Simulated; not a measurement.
Geometry relaxation of BaTiO₃ (part 2 of 2)

Continued. System: BaTiO₃ (P4mm, 5 atoms in the cell). Method: DFT PBEsol, scalar-relativistic, plane waves, PAW, no spin polarisation; cutoff 420 eV, 8×8×8 k-mesh, Gaussian smearing of 0.02 eV. The structure derives from a Materials Project entry. It belongs to a series of runs on one base structure; here: biaxial strain in the a-b plane, c and atoms relaxed: +3.0 %.

Geometry of the input (Å; fractional positions):
```
4.0742  0.0000  0.0000
0.0000  4.0742  0.0000
0.0000  0.0000  3.9712
Ba 0.5000  0.5000  0.5793
Ti 0.0000  0.0000  0.0915
O  0.0000  0.5000  0.0656
O  0.5000  0.0000  0.0656
O  0.0000  0.0000  0.5579
```

**The program's output, continued**
```
relax step   7: F+E_penalty+E_count = -10027.37724086 eV  Δ(F+E_penalty+E_count) = +2.616e-3 eV  max|allowed force component| = 7.275e-3 eV/Å  Δτ_max = 0.0000 Å  P = -5.607 GPa  Ω = 65.107 Å³  fix = [a, b, gamma]  reactions: a -8.356, b -8.356 GPa  stress off target by 1.09e-1 GPa on what of the cell is left free  SCF on the basis re-selected at this cell (its energy is not comparable with the rows above)  (6 SCF iters)
basis re-selected at this cell: Δ(F+E_penalty+E_count) = +2.616e-3 eV, ΔP = -0.073 GPa vs the last step (what re-selecting the basis moved, of the pressure what is left beyond the Pulay correction that the steps carried, after the strain that the cell walked since its last selection, with what the two solves' SCF thresholds leave and, on support functions, any second-order correction that the steps lacked; it is no measure of the basis error at this ecutwfc). This SCF's stress stands 1.09e-1 GPa from its target on what of the cell is left free (relax.cell.stress_tol is 1.50e-2 GPa) and its largest allowed force component is 7.28e-3 eV/Å (relax.f_tol is 8.00e-3 eV/Å): not within both, so this SCF does not close the relaxation
Crystal: 5 atoms, lattice volume = 65.062 Å³
iter 1 solved again at ethr=1.44e-7 eV; its pass at ethr=3.10e-3 eV (dr2=5.78e-5 eV) is discarded
SCF iter   1: F=—  HF=-10027.377413 eV  |F-HF|=—  |Δ(HF+E_count)|=         —  Δρ=3.29e-4  dr2=6.06e-5  ethr=1.44e-7  ⟨swp⟩=2.0  Hψ=9670  notcnv=0
preconditioner: auto → Resta (q_TF=auto, 2.516 Å⁻¹)  ε∞=5.9  [insulator: Δε(μ)=1.718 eV  Ē_g=11.809 eV  σ=0.020 eV  W_gap=1.00  n_scr=18 (ndim 8)  ℏωp=26.0 eV  f_vac=0.000  D(μ)=0.00/eV (n_scr^D=0)  ε∞_Penn≈5.9]
SCF iter   2: F=—  HF=-10027.377431 eV  |F-HF|=—  |Δ(HF+E_count)|=   1.80e-5  Δρ=1.69e-4  dr2=1.79e-5  ethr=1.44e-7  ⟨swp⟩=1.3  Hψ=1901  notcnv=0
SCF iter   3: F=—  HF=-10027.377429 eV  |F-HF|=—  |Δ(HF+E_count)|=   2.69e-6  Δρ=2.46e-5  dr2=3.59e-7  ethr=4.47e-8  ⟨swp⟩=2.1  Hψ=2413  notcnv=0
iter 4 did not close the SCF: its close was put off for the readings that it lacked (scf_convergence_deferred on its scf_iter line)
SCF iter   4: F=-10027.377428 eV  HF=-10027.377428 eV  |F-HF|=9.57e-10  |Δ(HF+E_count)|=   7.37e-8  Δρ=5.52e-6  dr2=1.62e-8  ethr=8.98e-10  ⟨swp⟩=2.0  Hψ=3190  notcnv=0
iter 5 did not close the SCF: its close was put off for the readings that it lacked (scf_convergence_deferred on its scf_iter line)
SCF iter   5: F=-10027.377428 eV  HF=-10027.377428 eV  |F-HF|=8.22e-10  |Δ(HF+E_count)|=   3.34e-9  Δρ=2.29e-6  dr2=1.97e-9  ethr=4.05e-11  ⟨swp⟩=2.1  Hψ=3150  notcnv=0
SCF iter   6: F=-10027.377428 eV  HF=-10027.377428 eV  |F-HF|=1.27e-11  |Δ(HF+E_count)|=  1.60e-10  Δρ=4.14e-7  dr2=1.03e-10  ethr=4.92e-12  ⟨swp⟩=2.9  Hψ=5867  notcnv=0
SCF 8 converged in 6 iterations: F = -10027.377428 eV  dr2 = 1.03e-10
relax step   8: F+E_penalty+E_count = -10027.37742846 eV  Δ(F+E_penalty+E_count) = -1.876e-4 eV  max|allowed force component| = 9.898e-4 eV/Å  Δτ_max = 0.0021 Å  P = -5.541 GPa  Ω = 65.062 Å³  energy of the carried Pulay correction = +1.643e-4 eV  fix = [a, b, gamma]  reactions: a -8.309, b -8.309 GPa  (6 SCF iters, dr2 threshold 2.95e-8 eV, accepted)
iter 1 solved again at ethr=2.15e-8 eV; its pass at ethr=3.10e-3 eV (dr2=8.62e-6 eV) is discarded
SCF iter   1: F=—  HF=-10027.377275 eV  |F-HF|=—  |Δ(HF+E_count)|=         —  Δρ=9.06e-6  dr2=1.50e-8  ethr=2.15e-8  ⟨swp⟩=3.3  Hψ=15240  notcnv=0
preconditioner: auto → Resta (q_TF=auto, 2.516 Å⁻¹)  ε∞=5.9  [insulator: Δε(μ)=1.714 eV  Ē_g=11.805 eV  σ=0.020 eV  W_gap=1.00  n_scr=18 (ndim 8)  ℏωp=26.0 eV  f_vac=0.000  D(μ)=0.00/eV (n_scr^D=0)  ε∞_Penn≈5.9]
SCF iter   2: F=—  HF=-10027.377302 eV  |F-HF|=—  |Δ(HF+E_count)|=   2.71e-5  Δρ=4.62e-6  dr2=4.90e-9  ethr=3.74e-11  ⟨swp⟩=3.2  Hψ=4527  notcnv=0
SCF iter   3: F=—  HF=-10027.377302 eV  |F-HF|=—  |Δ(HF+E_count)|=  4.95e-10  Δρ=3.05e-6  dr2=1.77e-9  ethr=1.23e-11  ⟨swp⟩=1.3  Hψ=1898  notcnv=0
SCF iter   4: F=—  HF=-10027.377302 eV  |F-HF|=—  |Δ(HF+E_count)|=  7.57e-10  Δρ=2.04e-7  dr2=8.35e-12  ethr=4.43e-12  ⟨swp⟩=2.0  Hψ=2685  notcnv=0
iter 5 did not close the SCF: its close was put off for the readings that it lacked (scf_convergence_deferred on its scf_iter line)
SCF iter   5: F=-10027.377302 eV  HF=-10027.377302 eV  |F-HF|=0.00e0  |Δ(HF+E_count)|=  3.64e-12  Δρ=1.10e-7  dr2=2.30e-12  ethr=1.00e-12  ⟨swp⟩=1.2  Hψ=1889  notcnv=0
iter 6 did not close the SCF: its close was put off for the readings that it lacked (scf_convergence_deferred on its scf_iter line)
SCF iter   6: F=-10027.377302 eV  HF=-10027.377302 eV  |F-HF|=5.46e-12  |Δ(HF+E_count)|=  3.64e-12  Δρ=2.28e-8  dr2=1.69e-13  ethr=1.00e-12  ⟨swp⟩=1.0  Hψ=1875  notcnv=0
iter 7 did not close the SCF: its close was put off for the readings that it lacked (scf_convergence_deferred on its scf_iter line)
SCF iter   7: F=-10027.377302 eV  HF=-10027.377302 eV  |F-HF|=1.82e-12  |Δ(HF+E_count)|=  5.46e-12  Δρ=6.92e-9  dr2=1.29e-14  ethr=1.00e-12  ⟨swp⟩=1.0  Hψ=1878  notcnv=0
iter 8 did not close the SCF: its close was put off for the readings that it lacked (scf_convergence_deferred on its scf_iter line)
SCF iter   8: F=-10027.377302 eV  HF=-10027.377302 eV  |F-HF|=3.64e-12  |Δ(HF+E_count)|=  5.46e-12  Δρ=2.19e-9  dr2=1.28e-15  ethr=1.00e-12  ⟨swp⟩=1.0  Hψ=1876  notcnv=0
SCF iter   9: F=-10027.377302 eV  HF=-10027.377302 eV  |F-HF|=1.82e-12  |Δ(HF+E_count)|=  3.64e-12  Δρ=1.17e-9  dr2=3.49e-16  ethr=1.00e-12  ⟨swp⟩=3.9  Hψ=5459  notcnv=0
SCF 9 converged in 9 iterations: F = -10027.377302 eV  dr2 = 3.49e-16
relax step   9: F+E_penalty+E_count = -10027.37730231 eV  Δ(F+E_penalty+E_count) = +1.262e-4 eV  max|allowed force component| = 9.751e-4 eV/Å  Δτ_max = 0.0000 Å  P = -5.543 GPa  Ω = 65.062 Å³  fix = [a, b, gamma]  reactions: a -8.309, b -8.309 GPa  stress off target by 1.13e-2 GPa on what of the cell is left free  SCF on the basis re-selected at this cell (its energy is not comparable with the rows above)  (9 SCF iters)
```

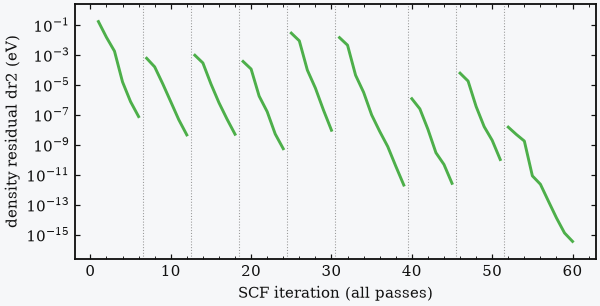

Fig. 1: Convergence of the self-consistent field: density residual dr2 against the SCF iteration. The dotted lines part the SCF passes of the relaxation: geometry steps, rejected trials and re-solves on a re-selected basis. The 9 passes take 6 to 9 iterations each, 60 in all.

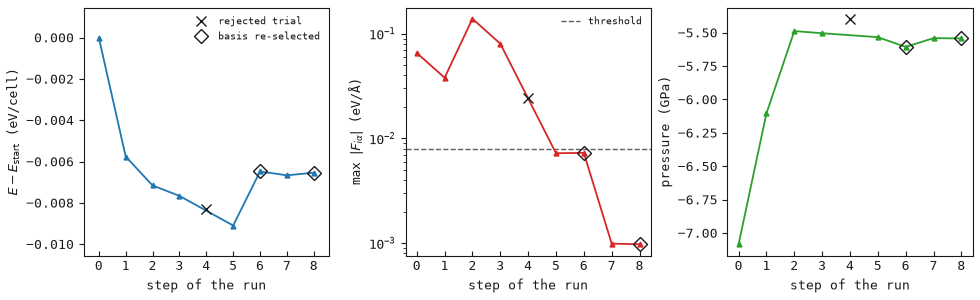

Fig. 2: Progress of the relaxation, step by step (the first geometry is step 0 here and step 1 in the log).

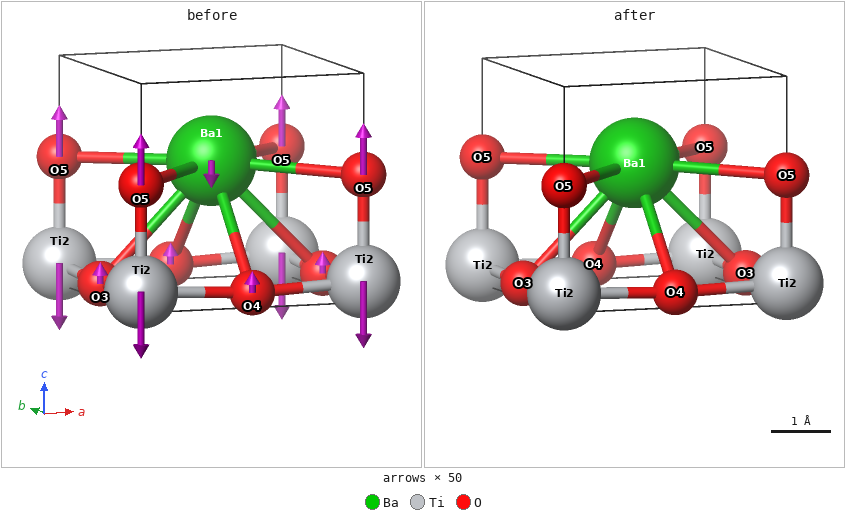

Fig. 3: Before (left) and after (right) the relaxation, at one scale (ball-and-stick view of the cell of the calculation, seen slightly off an axis). The pink arrows give the displacements (without the part carried along by the change of the cell), magnified 50 times. The largest move relative to the cell is that of Ti2, 0.023 Å. By element the largest moves are Ti 0.023 Å, O 0.018 Å, Ba 0.010 Å. The drawn cell changes as follows: a = b stay at 4.074 Å, c 3.971 → 3.920 Å (−1.3 %); the volume changes by −1.3 %. Among the contacts that change: Ti2–O5 2.119 → 2.050 Å, Ba1–O3 2.883 → 2.852 Å. The space group stays P4mm (No. 99). The energy falls by 6.7 meV per cell of the calculation in 6 geometry steps. Largest force component: 0.066 eV/Å at the start, 0.00097 eV/Å at the end. The pressure goes from −7.08 to −5.54 GPa. The line search rejected the trial step at point 4 (counted from 0) and went back. The energy change given includes the shifts at the re-selections in mid-walk, which come without any move. A last SCF at the same geometry on a re-selected plane-wave basis shifts the energy by +0.1 meV per cell of the calculation. (Atoms are counted from 1 in the order of the input.)

```
basis re-selected at this cell: Δ(F+E_penalty+E_count) = +1.262e-4 eV, ΔP = -0.002 GPa vs the last step (what re-selecting the basis moved, of the pressure what is left beyond the Pulay correction that the steps carried, after the strain that the cell walked since its last selection, with what the two solves' SCF thresholds leave and, on support functions, any second-order correction that the steps lacked; it is no measure of the basis error at this ecutwfc). This SCF's stress stands 1.13e-2 GPa from its target on what of the cell is left free (relax.cell.stress_tol is 1.50e-2 GPa) and its largest allowed force component is 9.75e-4 eV/Å (relax.f_tol is 8.00e-3 eV/Å): within both
SCF converged after 9 iterations
Free energy (F): -10027.377302 eV
Harris-Foulkes:  -10027.377302 eV  (|F-HF|=1.82e-12)
Internal energy: -10027.377302 eV  (E = F + TS)
E sigma→0 (E₀):  -10027.377302 eV
Fermi energy:    10.829605 eV
--- Per-component energies (eV) ---
  E_band       = -152.347999
  E_kinetic    = 965.261748
  E_local      = -2113.661292  (includes V_loc(G=0)·N_el)
  E_nonlocal   = 206.776226
  E_hartree    = 820.245600
  E_xc         = -485.518142
  E_vxc        = -542.116459  (∫ρ·V_xc dr)
  E_paw        = -6616.393574  (= ΣΔE_a)
  E_vpaw       = -309.106767  (= ΣTr[D̂ρ^β])
  E_aug_tail   = 0.007345  (compensation charges beyond the density's cutoff)
  E_ewald      = -2804.491895
  E_core_change = 0.396681  (= ΣΔE_core)
  E_smearing   = -0.000000  (= −TS)
  E_closure    = 0.000000  (closes the sum)
  Σ components = -10027.377302   (vs F -10027.377302, Δ=0.00e0)
--- Forces (eV/Å), atoms counted from 1 ---
  atom   1  Ba    -0.00000000     0.00000000    -0.00093295
  atom   2  Ti     0.00000000     0.00000000     0.00022502
  atom   3  O     -0.00000000     0.00000000     0.00084027
  atom   4  O      0.00000000     0.00000000     0.00084027
  atom   5  O      0.00000000     0.00000000    -0.00097572
  max |Σ_I F_I| component: 3.10e-6 eV/Å
--- Stress (GPa, compression-positive) ---
       -8.309167       0.000000       0.000000
        0.000000      -8.309167       0.000000
        0.000000       0.000000      -0.011300
  P = ⅓ Tr σ = -5.5432 GPa (-55.432 kbar)
--- Band table (eV; the first three rows and the last of 75) ---
  k-point 0: bands = ["-46.3295", "-22.7025", "-22.6488", "-22.6488", "-14.6744", "-6.8489", "-6.1426", "-5.9862", "0.0897", "0.0897", "0.2348", "7.6249", "7.6249", "7.7189", "8.7506", "8.7506", "8.9475", "9.7608", "9.7608", "9.7992", "11.6864", "11.8809", "11.8809", "13.7818", "14.1155"]
  k-point 1: bands = ["-46.3293", "-22.7126", "-22.6484", "-22.6484", "-14.6548", "-6.8020", "-6.1715", "-5.9801", "0.1184", "0.1184", "0.2769", "7.3998", "7.5936", "7.5936", "8.5291", "8.5291", "8.7984", "9.4381", "9.6684", "9.6684", "11.7092", "12.2071", "12.2071", "13.7824", "14.5140"]
  k-point 2: bands = ["-46.3289", "-22.7367", "-22.6474", "-22.6474", "-14.6068", "-6.7611", "-6.1578", "-5.9652", "0.1897", "0.1897", "0.3776", "6.6560", "7.4883", "7.4883", "8.1213", "8.1213", "8.4768", "8.7940", "9.4817", "9.4817", "11.7657", "12.8826", "12.8826", "13.7841", "15.2439"]
  k-point 74: bands = ["-46.3270", "-22.7654", "-22.6845", "-22.6845", "-14.4168", "-5.9865", "-5.8068", "-5.8068", "-0.6638", "-0.5293", "-0.5293", "5.4227", "6.0655", "6.3938", "7.4125", "7.4125", "7.8585", "9.9107", "9.9727", "9.9727", "14.0059", "14.2160", "14.2160", "16.4358", "16.6851"]
--- Relaxed structure (7 steps of the walk, 6 accepted, 2 SCFs on fresh bases) ---
  F+E_penalty+E_count = -10027.37730231 eV   max|allowed force component| = 9.751e-4 eV/Å   (the final SCF, on the basis selected at the relaxed cell)
  cell:  # Å, volume = 65.0625 Å³
    - [4.0741531679, 0.0, -1.3961170515283655e-33]
    - [0.0, 4.0741531679, 0.0]
    - [-1.3608534768031242e-33, 0.0, 3.9197279261588114]
  atoms:
    - { symbol: Ba, position: [0.5, 0.5, 0.5768251875449086] }
    - { symbol: Ti, position: [5.294453715458958e-34, 0.0, 0.08560023114751947] }
    - { symbol: O, position: [9.076206369358216e-34, 0.5, 0.0675449125644134] }
    - { symbol: O, position: [0.5, 0.0, 0.0675449125644134] }
    - { symbol: O, position: [2.4581392250345164e-34, 0.0, 0.5624817461787449] }
```

**Trajectory as extended XYZ (Å, eV, eV/Å), 9 frames, from step=1 to step=9**
```
5
Lattice="4.0742 0.0000 0.0000 0.0000 4.0742 0.0000 0.0000 0.0000 3.9712" Properties=species:S:1:pos:R:3:forces:R:3 step=1 energy=-10027.37076 pressure_GPa=-7.08
Ba    2.0371    2.0371    2.3005    0.0000   0.0000   0.0084
Ti    0.0000    0.0000    0.3635    0.0000   0.0000   0.0312
O     0.0000    2.0371    0.2607    0.0000   0.0000   0.0130
O     2.0371    0.0000    0.2607    0.0000   0.0000   0.0130
O     0.0000    0.0000    2.2156    0.0000   0.0000  -0.0656
5
Lattice="4.0742 0.0000 0.0000 0.0000 4.0742 0.0000 0.0000 0.0000 3.9472" Properties=species:S:1:pos:R:3:forces:R:3 step=2 energy=-10027.37652 pressure_GPa=-6.10
Ba    2.0371    2.0371    2.2897    0.0000   0.0000  -0.0239
Ti    0.0000    0.0000    0.3579    0.0000   0.0000  -0.0330
O     0.0000    2.0371    0.2590    0.0000   0.0000   0.0094
O     2.0371    0.0000    0.2590    0.0000   0.0000   0.0094
O     0.0000    0.0000    2.2025    0.0000   0.0000   0.0380
5
Lattice="4.0742 0.0000 0.0000 0.0000 4.0742 0.0000 0.0000 0.0000 3.9307" Properties=species:S:1:pos:R:3:forces:R:3 step=3 energy=-10027.37792 pressure_GPa=-5.49
Ba    2.0371    2.0371    2.2669    0.0000   0.0000   0.0541
Ti    0.0000    0.0000    0.3584    0.0000   0.0000  -0.1390
O     0.0000    2.0371    0.2600    0.0000   0.0000   0.0216
O     2.0371    0.0000    0.2600    0.0000   0.0000   0.0216
O     0.0000    0.0000    2.2005    0.0000   0.0000   0.0417
5
Lattice="4.0742 0.0000 0.0000 0.0000 4.0742 0.0000 0.0000 0.0000 3.9310" Properties=species:S:1:pos:R:3:forces:R:3 step=4 energy=-10027.37842 pressure_GPa=-5.50
Ba    2.0371    2.0371    2.2750    0.0000   0.0000  -0.0042
Ti    0.0000    0.0000    0.3536    0.0000   0.0000  -0.0796
O     0.0000    2.0371    0.2603    0.0000   0.0000   0.0017
O     2.0371    0.0000    0.2603    0.0000   0.0000   0.0017
O     0.0000    0.0000    2.1970    0.0000   0.0000   0.0804
5
Lattice="4.0742 0.0000 0.0000 0.0000 4.0742 0.0000 0.0000 0.0000 3.9063" Properties=species:S:1:pos:R:3:forces:R:3 step=5 energy=-10027.37907 pressure_GPa=-5.40 accepted=F
Ba    2.0371    2.0371    2.2395    0.0000   0.0000  -0.0025
Ti    0.0000    0.0000    0.2953    0.0000   0.0000   0.0244
O     0.0000    2.0371    0.2766    0.0000   0.0000  -0.0024
O     2.0371    0.0000    0.2766    0.0000   0.0000  -0.0024
O     0.0000    0.0000    2.2246    0.0000   0.0000  -0.0171
5
Lattice="4.0742 0.0000 0.0000 0.0000 4.0742 0.0000 0.0000 0.0000 3.9224" Properties=species:S:1:pos:R:3:forces:R:3 step=6 energy=-10027.37986 pressure_GPa=-5.53
Ba    2.0371    2.0371    2.2635    0.0000   0.0000  -0.0019
Ti    0.0000    0.0000    0.3377    0.0000   0.0000  -0.0003
O     0.0000    2.0371    0.2645    0.0000   0.0000  -0.0025
O     2.0371    0.0000    0.2645    0.0000   0.0000  -0.0025
O     0.0000    0.0000    2.2042    0.0000   0.0000   0.0072
5
Lattice="4.0742 0.0000 0.0000 0.0000 4.0742 0.0000 0.0000 0.0000 3.9224" Properties=species:S:1:pos:R:3:forces:R:3 step=7 energy=-10027.37724 pressure_GPa=-5.61
Ba    2.0371    2.0371    2.2635    0.0000   0.0000  -0.0019
Ti    0.0000    0.0000    0.3377    0.0000   0.0000  -0.0003
O     0.0000    2.0371    0.2645    0.0000   0.0000  -0.0025
O     2.0371    0.0000    0.2645    0.0000   0.0000  -0.0025
O     0.0000    0.0000    2.2042    0.0000   0.0000   0.0073
5
Lattice="4.0742 0.0000 0.0000 0.0000 4.0742 0.0000 0.0000 0.0000 3.9197" Properties=species:S:1:pos:R:3:forces:R:3 step=8 energy=-10027.37743 pressure_GPa=-5.54
Ba    2.0371    2.0371    2.2610    0.0000   0.0000  -0.0009
Ti    0.0000    0.0000    0.3355    0.0000   0.0000   0.0002
O     0.0000    2.0371    0.2648    0.0000   0.0000   0.0008
O     2.0371    0.0000    0.2648    0.0000   0.0000   0.0008
O     0.0000    0.0000    2.2048    0.0000   0.0000  -0.0010
5
Lattice="4.0742 0.0000 0.0000 0.0000 4.0742 0.0000 0.0000 0.0000 3.9197" Properties=species:S:1:pos:R:3:forces:R:3 step=9 energy=-10027.37730 pressure_GPa=-5.54
Ba    2.0371    2.0371    2.2610    0.0000   0.0000  -0.0009
Ti    0.0000    0.0000    0.3355    0.0000   0.0000   0.0002
O     0.0000    2.0371    0.2648    0.0000   0.0000   0.0008
O     2.0371    0.0000    0.2648    0.0000   0.0000   0.0008
O     0.0000    0.0000    2.2048    0.0000   0.0000  -0.0010
```

**Results in brief**

```tsv
quantity	value
outcome	converged
space group (tolerance 0.01 Å)	P4mm (99)
electrons treated	40
free energy	−10027.3773 eV
Fermi energy	10.830 eV
gap on the k-point mesh	1.71 eV
pressure	−5.54 GPa
final volume	65.06 Å³
largest force (length of the vector) at the end	0.001 eV/Å
final cell	a = 4.074 Å, b = 4.074 Å, c = 3.920 Å, α = 90.00°, β = 90.00°, γ = 90.00°
hardware	1 thread of Intel Xeon @ 2.50GHz (Skylake/Cascade Lake), 192 GiB of memory available, shared host
wall time	2.7 min
peak memory	0.52 GiB
```
